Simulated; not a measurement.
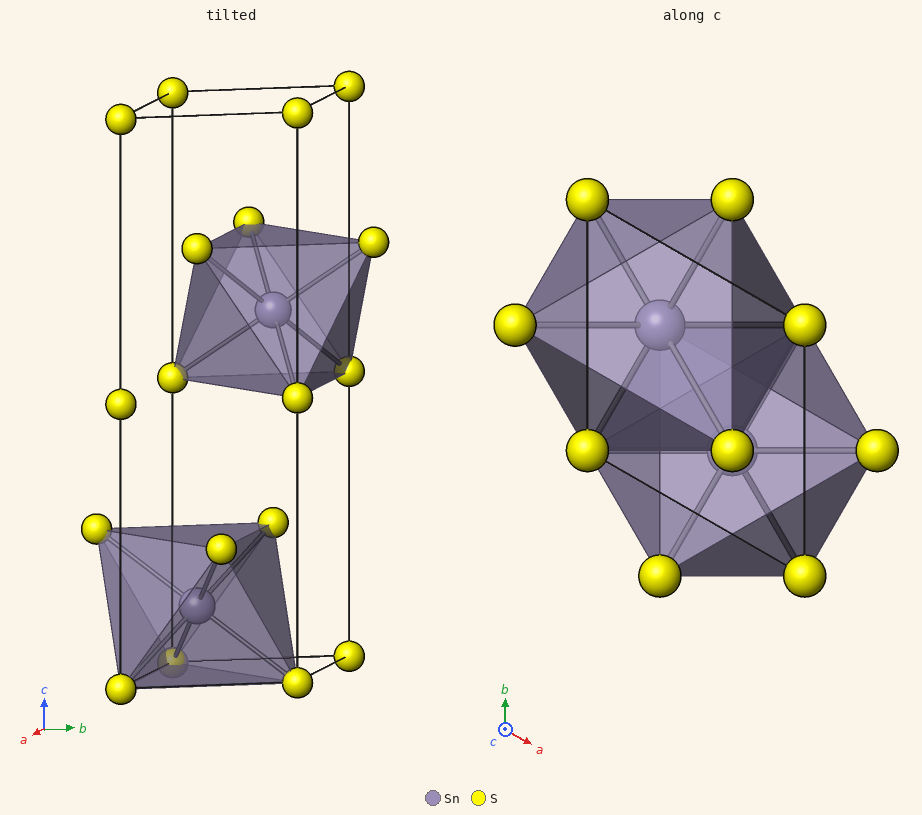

Polyhedral model, viewed slightly off an axis and along the c axis. Thin lines show the conventional unit cell, with boundary atoms drawn in all their periodic places. Some atoms of the next cells are drawn as well.

SnS2, space group P6_3mc (No. 186), a = 3.669 Å, b = 3.669 Å, c = 11.653 Å, α = 90.00°, β = 90.00°, γ = 120.00°. The initial geometry was a structure listed in the Materials Project. Earlier steps of the study may have refined or changed the cell and positions. A calculation with the program used it as input.

This one geometry was computed with an electronic-structure code (DFT, plane waves, PAW) at three levels of theory: PBEsol, PBE+D3(BJ) with spin-orbit coupling and r2SCAN.

**How does the band gap change with the level of theory?**

PBEsol: a gap of 0.98 eV, indirect; PBE+D3(BJ) with spin-orbit coupling: a gap of 1.07 eV, indirect; r2SCAN: a gap of 1.37 eV, indirect.

**Collect the results in a table.**

| level | cutoff (eV) | k-mesh of the run's cell | gap (eV) | pressure (GPa) |
| --- | --- | --- | --- | --- |
| PBEsol | 420 | 12×12×4 | 0.98 | -0.6 |
| PBE+D3(BJ) with spin-orbit coupling | 420 | 12×12×4 | 1.07 | 0.0 |
| r2SCAN | 500 | 12×12×4 | 1.37 | 0.2 |

Gaps are taken on the k-mesh or band path of each run.

Wall time of the runs with 6 atoms in the input: PBEsol single point, 5.6 min; r2SCAN single point, 7.6 min; PBE+D3(BJ) single point with spin-orbit coupling, 8.8 min. They ran on one thread of Intel Xeon at 2.5 GHz (Skylake/Cascade Lake). This isn't a like-for-like benchmark. The hosts were shared, so the times are rough. The program was a development build.
